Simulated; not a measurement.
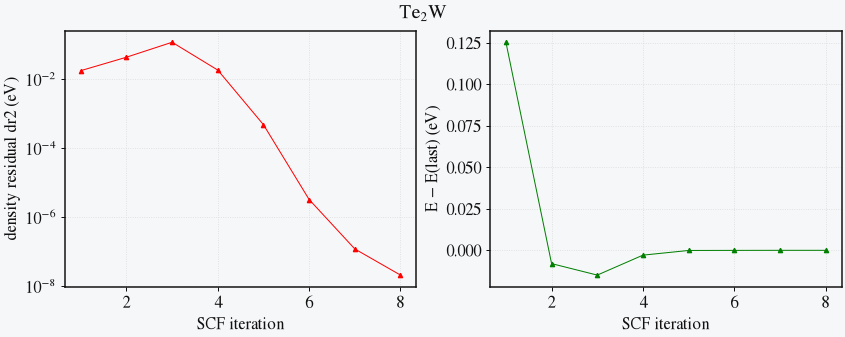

The plot shows the SCF iterations of a calculation: density residual dr2, Harris–Foulkes energy less its last value. The starting density is a sum of atomic densities corrected by a trained network.

Te₂W (6 atoms in the cell), run with an electronic-structure code.

```
crystal:
  lattice:
    - [3.5606763865, 0.0, 0.0]
    - [-1.7803381933, 3.0836362054, 0.0]
    - [0.0, 0.0, 16.9503439377]
  atoms:
    - { symbol: Te, position: [0.3333333333, 0.6666666667, 0.8569812576] }
    - { symbol: Te, position: [0.6666666667, 0.3333333333, 0.1430187424] }
    - { symbol: Te, position: [0.6666666667, 0.3333333333, 0.3569812576] }
    - { symbol: Te, position: [0.3333333333, 0.6666666667, 0.6430187424] }
    - { symbol: W, position: [0.3333333333, 0.6666666667, 0.25] }
    - { symbol: W, position: [0.6666666667, 0.3333333333, 0.75] }
basis:
  xc_grid: 1
kpoints:
  mp_grid: { grid: [12, 12, 2] }
hamiltonian:
  xc: r2scan
scf:
  occupations: { method: gaussian, width: 0.02 }
  mixing: { preconditioner: ldos }
output:
  forces: true
  eigenvalues: true
  stress: true
```

Launched with:
```bash
dft run input.yaml --threads 1 --pin off --max-ram 2560MiB --backend cpu --events-out ev --progress --plain --runs-dir out
```

### Was self-consistency reached?

It converged, after 8 iterations. The residual falls unevenly and jumps up by a factor of two or more twice on the way down.

### What is the residual at the start and at the end?

It starts near 0.02 and ends near 2 × 10⁻⁸ eV.

Time and hardware: the run behind this (6 atoms in its input) needed 20 s of wall time on one thread of Intel Xeon 6975P-C (Granite Rapids), with a peak memory of 0.74 GiB. The host was shared with other jobs. The program was a development build.
